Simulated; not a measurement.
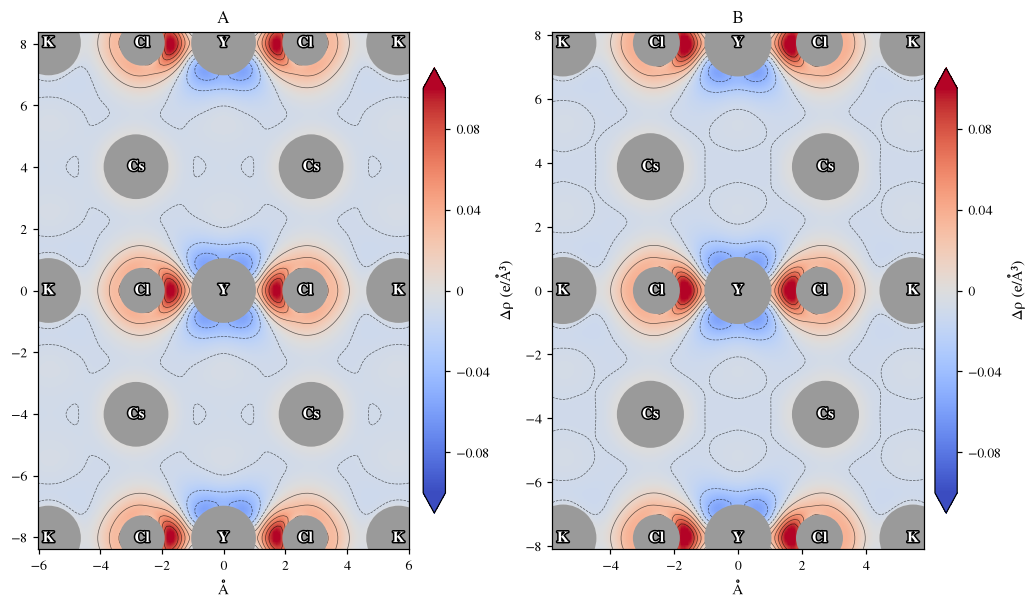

Cs$_{2}$KYCl$_{6}$: deformation density on the (101) plane of the conventional cell at two volumes, with the same fractional coordinates and one colour scale. Grey discs cover the cores. Panel B has 90 % of the volume of panel A.

Space group Fm-3m. The cell comes from a database of computed structures, not from a measurement.

The calculation used an electronic-structure code, DFT PBE, scalar-relativistic, plane waves, PAW.

Question: What changes between the database cell and the scaled one?

Answer: From A to B, Cl–Y goes from 2.64 to 2.55 Å, and Δρ at its midpoint from +0.06 to +0.07 e/Å³. From A to B, Cl–K goes from 3.03 to 2.93 Å, and Δρ at its midpoint from +0.006 to +0.008 e/Å³. The pressure is −0.1 GPa in A and 2.8 GPa in B. Bader charges in A: K +0.84, Cs +0.90, Y +2.11 and Cl −0.79 e; in B: K +0.82, Cs +0.89, Y +2.08 and Cl −0.78 e. The rearranged charge is 0.20 e an atom in A and 0.19 e in B. The scaled cell isn't relaxed: forces reach 0.6 eV/Å.

Time and hardware: of two timed runs behind this (inputs of 10 atoms), the shorter took 48 s of wall time and the longer 50 s, on 2 threads of Arm Neoverse N1. The hosts were shared, so the times are rough. The program was a development build.
